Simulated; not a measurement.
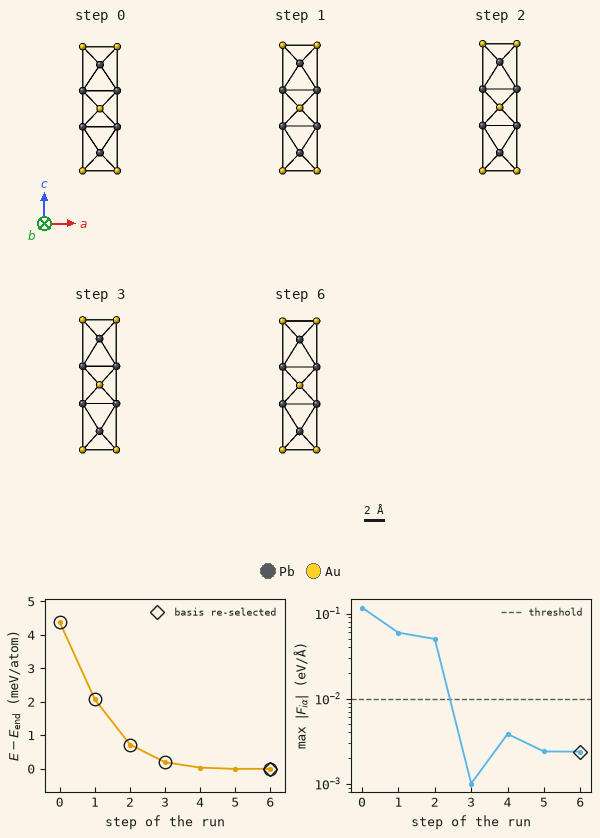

Frames of a relaxation of crystalline Pb$_{2}$Au (a generated structure, set up in I4/mmm), marked on the history of the run. A ball-and-stick model of the conventional cell (2 times the calculation's cell), seen along the b axis. Lengths and directions refer to the drawn axes.

Case: Zr → Pb on all its sites, cell and atoms relaxed.

All numbers below come from an electronic-structure code, DFT PBEsol, scalar-relativistic, plane waves, PAW. Settings: plane-wave cutoff 420 eV; k-point mesh 16 × 16 × 16; occupations gaussian; smearing width 0.1 eV; no spin polarisation; cell and atoms relaxed; force threshold 0.01 eV/Å; at most 60 steps.

> What happens along the run?

The largest moves relative to the cell, 0.027 Å, are those of Pb atoms. Au stays in place. The volume changes by −0.1 %, with a = b 3.480 → 3.416 Å (−1.8 %), c 12.510 → 12.976 Å (+3.7 %). Among the contacts that change: Pb–Pb 3.646 → 3.728 Å, Pb–Pb 3.586 → 3.667 Å, Pb–Pb 3.480 → 3.416 Å, Au–Pb 3.062 → 3.051 Å. The space group stays I4/mmm (No. 139). The energy falls by 4.4 meV per atom in 5 accepted moves (6 points after the start). Largest force component: 0.12 eV/Å at the start, 0.0024 eV/Å at the end. The pressure goes from −0.31 to 0.02 GPa. At 1 point the geometry stayed and the basis and grid were re-selected for the new cell (energy shift of less than 0.05 meV per atom at most each time). Energy changes below include the shifts from bases selected anew. From step 0 to 1: Pb atoms move most (0.03 Å), volume −0.2 %, energy −2.3 meV per atom. From step 1 to 2: volume +0.2 %, energy −1.3 meV per atom. From step 2 to 3: volume −0.4 %, energy −0.5 meV per atom. From step 3 to 6: volume +0.4 %, energy −0.2 meV per atom.

Cost: the PBEsol cell relaxation behind this (3 atoms in its input) took 2.8 min on one thread of Intel Xeon Platinum 8488C (Sapphire Rapids), with a peak memory of 0.86 GiB. Command: `dft run input.yaml --threads 1 --pin off --max-ram 2560MiB --backend cpu --events-out ev --progress --plain --runs-dir out`. The host was shared, so the time is rough. The program was a development build.
